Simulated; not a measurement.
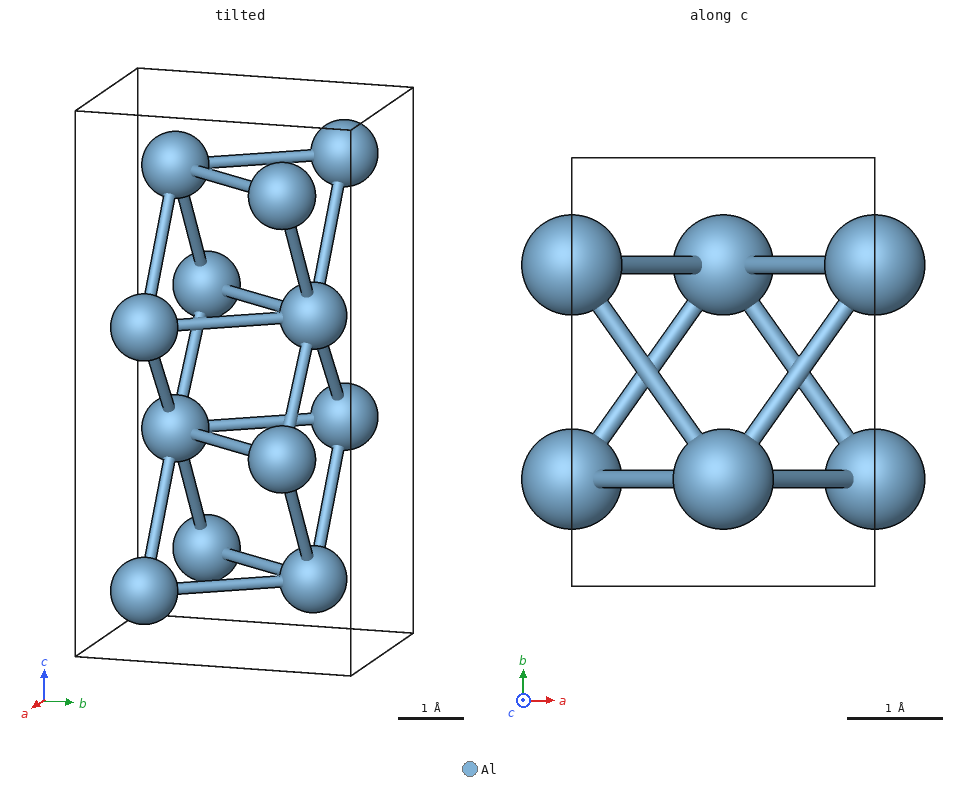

The crystal in a ball-and-stick representation, seen slightly off an axis and along the c axis. The conventional unit cell is outlined; an atom on or near a face, edge or corner is repeated at each equivalent position.

Al, space group Cmme (No. 67), a = 3.19 Å, b = 4.51 Å, c = 8.72 Å, α = 90.00°, β = 90.00°, γ = 90.00°.

The calculation used DFT r2SCAN, scalar-relativistic, plane waves, PAW, with E_cut = 500 eV, k-points about 0.11 Å⁻¹ apart, Gaussian smearing of 0.15 eV, no spin polarisation.

### Is the electronic structure metallic or gapped?

No gap: in this calculation bands cross the Fermi level.

### Under what pressure is the structure?

The computed pressure is 4.0 GPa (compressed: it would expand). The stress isn't hydrostatic: its largest component is 4.8 GPa in size.

Provenance: a structure listed in the Materials Project. The crystal was then opened or pressed together across a cut. It was the input of a calculation with the program.

At this level of theory the run's own cell isn't at rest (compressed, at 4 GPa and forces up to 1.3 eV/Å), so its distances can differ from those at equilibrium, the more so the softer the solid.

Time and hardware: the r2SCAN single point behind this (4 atoms in its input) took 32 s (wall time) on 2 threads of Arm Neoverse V2, with a peak memory of 0.98 GiB. The command was `dft run input.yaml --threads 2 --pin off --max-ram 5120MiB --backend cpu --events-out ev --progress --plain --runs-dir out`. The host was shared, so the time is rough. The program was a development build.
